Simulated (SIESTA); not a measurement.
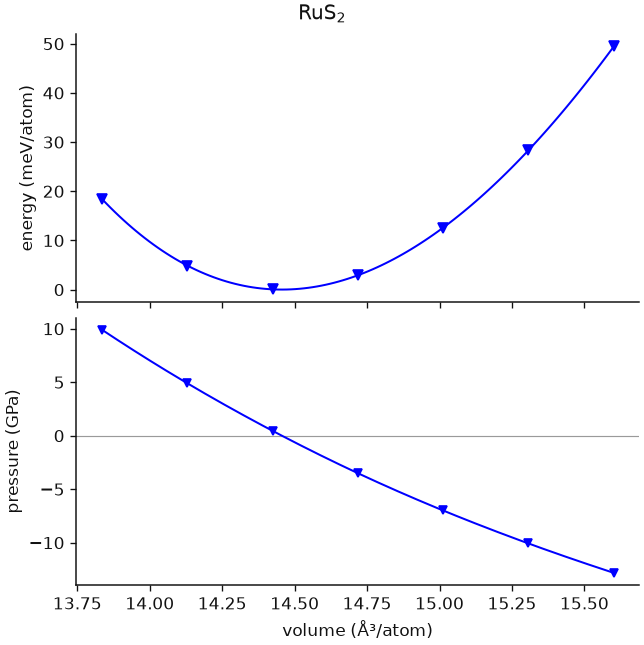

The plot gives the computed energy and pressure against volume for RuS₂, space group Pa-3 (No. 205).

Starting cell:
```cif
data_structure
_symmetry_space_group_name_H-M 'P 1'
_symmetry_Int_Tables_number 1
_cell_length_a 5.6106
_cell_length_b 5.6106
_cell_length_c 5.6106
_cell_angle_alpha 90.000
_cell_angle_beta 90.000
_cell_angle_gamma 90.000
_cell_volume 176.62
loop_
_atom_site_label
_atom_site_type_symbol
_atom_site_fract_x
_atom_site_fract_y
_atom_site_fract_z
_atom_site_occupancy
Ru1 Ru 0.00000 0.50000 0.50000 1
Ru2 Ru 0.50000 0.50000 0.00000 1
Ru3 Ru 0.50000 0.00000 0.50000 1
Ru4 Ru 0.00000 0.00000 0.00000 1
S1 S 0.38831 0.11169 0.88831 1
S2 S 0.11169 0.88831 0.38831 1
S3 S 0.88831 0.38831 0.11169 1
S4 S 0.61169 0.61169 0.61169 1
S5 S 0.61169 0.88831 0.11169 1
S6 S 0.88831 0.11169 0.61169 1
S7 S 0.11169 0.61169 0.88831 1
S8 S 0.38831 0.38831 0.38831 1
```

Calculation (SIESTA 5.4.2): DFT in numerical atomic orbitals with pseudopotentials, no spin polarisation; energies at scaled volumes of the given cell, shape and fractions fixed, counted from the fit's minimum, third-order Birch-Murnaghan fit. Level: LDA.

- k mesh: 4×4×4
- occupations: Fermi–Dirac
- smearing width: 0.05 eV
- potentials: PseudoDojo 0.4 standard, converted to PSML, two zetas on semicore shells
- program settings: basis DZP, mesh cutoff 800 Ry

### How stiff is the solid, and where is its volume at rest?

A third-order Birch–Murnaghan fit gives V0 = 14.46 Å³/atom, B0 = 203 GPa and B′ = 4.9.

### Read off the course of the pressure.

It falls from 9.91 GPa at volume 13.83 Å³/atom to −12.82 GPa at 15.60 Å³/atom, and changes sign near 14.46 Å³/atom.

Note: mulliken charges mean little with such far-reaching orbitals; the atomic fractions, and in a volume scan the shape, are frozen while scaling, which makes layered, chain and framework solids too stiff.

A run of the LDA equation of state behind this (12 atoms in its input) took 25 min of wall time on one thread of Arm Neoverse V1. The host was shared with other jobs.
